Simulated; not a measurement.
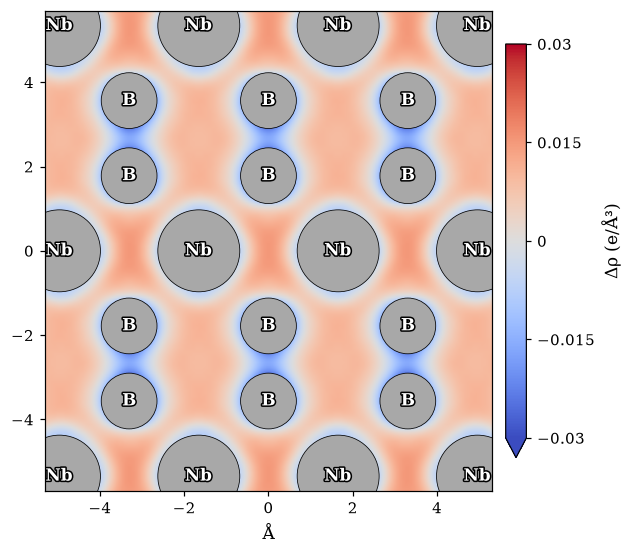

NbB$_{2}$. Difference of the valence pseudo-densities of two functionals at the same geometry, on the (110) plane of the calculation cell: REVPBE less BLYP.

Space group P6/mmm.

Both computed with an electronic-structure code (plane waves, PAW), on the same k-point mesh. Grey discs cover the atomic cores.

### Where does the change of functional move the electrons?

Against BLYP, REVPBE gives more density in the space between the atoms (+0.008 e/Å³ on average) and a change of −0.016 e/Å³ at the midpoint of B–B and +0.005 e/Å³ at the midpoint of Nb–B.

Time and hardware: of two timed runs behind this, the shorter needed 0.75 s of wall time and the longer 0.81 s, on 2 threads of AMD EPYC 9R45 (Zen 5). Shared hosts; development build.
